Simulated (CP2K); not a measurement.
**Ni: 5 runs along one coordinate**

System: Ni (2 atoms in the cell).
Method: Kohn-Sham DFT of a periodic cell, PBEsol, GTH-PBE with UZH-TZVP basis (short-range sets on d metals), spin-polarised (CP2K 2026.2).

The 5 runs differ only in the geometry, by an even scaling of the cell at fixed fractional positions. The structure derives from a Materials Project entry.

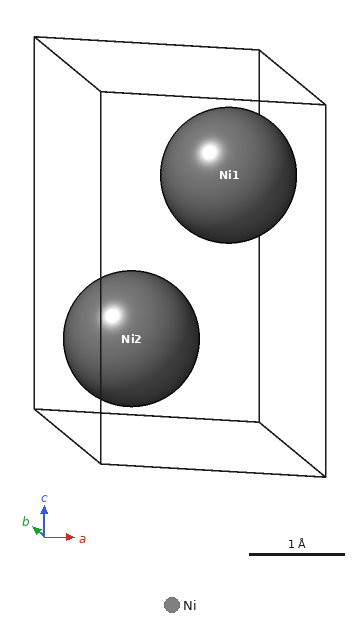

Figure 1. The structure of run 3 (spheres-only view of the cell of the calculation, seen slightly off an axis; atoms are numbered from 1 in the order of the input). An atom can appear more than once, as a periodic image.

## Input of run 3
```
&GLOBAL
  PROJECT ni_eos
  RUN_TYPE ENERGY_FORCE
  PRINT_LEVEL LOW
&END GLOBAL
&FORCE_EVAL
  METHOD QS
  STRESS_TENSOR ANALYTICAL
  &DFT
    BASIS_SET_FILE_NAME BASIS_MOLOPT_UCL
    POTENTIAL_FILE_NAME GTH_POTENTIALS
    UKS T
    MULTIPLICITY 3
    WFN_RESTART_FILE_NAME previous-RESTART.kp
    &MGRID
      CUTOFF 600
      REL_CUTOFF 60
      NGRIDS 4
    &END MGRID
    &QS
      METHOD GPW
      EPS_DEFAULT 1.0E-10
    &END QS
    &KPOINTS
      SCHEME MONKHORST-PACK 12 12 7
      GAMMA_CENTERED T
      SYMMETRY T
      SYMMETRY_BACKEND SPGLIB
    &END KPOINTS
    &SCF
      SCF_GUESS RESTART
      EPS_SCF 1.0E-6
      MAX_SCF 150
      ADDED_MOS 16 18
      CHOLESKY OFF
      EPS_EIGVAL 1.0E-7
      &DIAGONALIZATION ON
        ALGORITHM STANDARD
      &END DIAGONALIZATION
      &MIXING ON
        METHOD PULAY_MIXING
        ALPHA 0.4
        BETA 1.5
        NBUFFER 6
      &END MIXING
      &SMEAR ON
        METHOD FERMI_DIRAC
        ELECTRONIC_TEMPERATURE [K] 580.226
      &END SMEAR
    &END SCF
    &XC
      &XC_FUNCTIONAL
        &PBE
          PARAMETRIZATION PBESOL
        &END PBE
      &END XC_FUNCTIONAL
    &END XC
    &PRINT
      &KPOINTS ON
      &END KPOINTS
      &MULLIKEN ON
      &END MULLIKEN
      &MO ON
        ENERGIES T
        OCCUPATION_NUMBERS T
        &EACH
          QS_SCF 0
        &END EACH
        ADD_LAST NUMERIC
      &END MO
    &END PRINT
  &END DFT
  &SUBSYS
    &CELL
      ABC 2.4315927189 2.4315927189 4.0454724674
      ALPHA_BETA_GAMMA 90.0000000000 90.0000000000 119.9999999981
      PERIODIC XYZ
    &END CELL
    &COORD
      SCALED
      Ni  0.6666666667 0.3333333333 0.7500000000
      Ni  0.3333333333 0.6666666667 0.2500000000
    &END COORD
    &KIND Ni
      BASIS_SET TZVP-MOLOPT-SR-GTH-q18
      POTENTIAL GTH-PBE-q18
      MAGNETIZATION 1.0
    &END KIND
    &PRINT
      &ATOMIC_COORDINATES ON
      &END ATOMIC_COORDINATES
      &CELL ON
      &END CELL
    &END PRINT
  &END SUBSYS
  &PRINT
    &FORCES ON
    &END FORCES
    &STRESS_TENSOR ON
    &END STRESS_TENSOR
  &END PRINT
&END FORCE_EVAL
```

Command:
```bash
OMP_NUM_THREADS=1 cp2k.psmp -i ni_eos.inp -o ni_eos.out
```

Run 2 has the same physical settings and fractional positions; its lattice vectors (Å) are:
```
   2.414937    0.000000    0.000000
  -1.207469    2.091397    0.000000
   0.000000    0.000000    4.017763
```

## Results, with one run withheld

| run | volume per atom (Å³) | free energy per atom, from the lowest run given (meV) | pressure (GPa) |
| --- | --- | --- | --- |
| 1 | 9.935 | 19.51 | 13.09 |
| 2 | 10.146 | ? | ? |
| 3 | 10.357 | 0.00 | 2.12 |
| 4 | 10.780 | 5.06 | −6.54 |
| 5 | 10.992 | 16.13 | −10.16 |

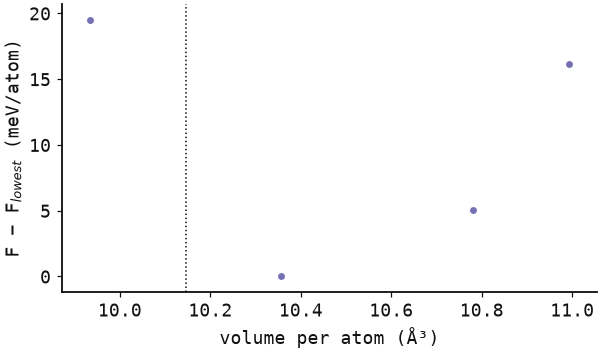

Figure 2. Free energy per atom of the runs given; the dotted line marks run 2.

What should run 2 give?

A quadratic polynomial in V^(−2/3) (the Birch–Murnaghan form), fitted to the 4 runs given, misses them by at most 0.23 meV per atom. With x = V^(−2/3) − 0.20851 Å⁻², it reads F = −0.86259 − 365.05 x + 3.7576e+05 x² (meV per atom). At run 2 it gives 6.24 meV per atom, and the run itself gives 6.14. The slope of the fit gives a pressure −dF/dV of 7.39 GPa there, and the run prints 7.29 GPa. The two needn't agree exactly: the fit is approximate, and the printed stress carries an error of its own. The fit has its minimum at 10.466 Å³ per atom, where V d²F/dV² gives 223 GPa. Cell shape and fractional positions are held, so this is the stiffness under even scaling; the relaxed bulk modulus wasn't computed.

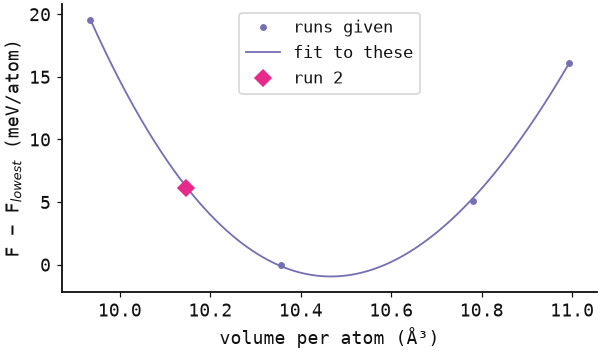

Figure 3. The fit and the withheld run.

## Some lines of the output (run 2)
```
[...]
 CELL| Volume [angstrom^3]:                                            20.292087
 CELL_REF| Volume [angstrom^3]:                                        20.292087
                        Smear method:                                FERMI_DIRAC
  Step     Update method      Time    Convergence         Total energy    Change
  Fermi energy:                                                 0.51622247834770
  Total energy:                                              -338.19897959310464
  Total energy (extrapolated to T->0):                       -338.19838470513838
 MO| E(Fermi):            0.516222 a.u.         14.047128 eV
```

Timing: 5 timed runs behind this (PBEsol single point; inputs of 2 atoms) took 3.6 to 5.1 min of wall time each (median 3.8 min), on one thread of AMD EPYC 9R45 (Zen 5). The hosts were shared with other jobs.
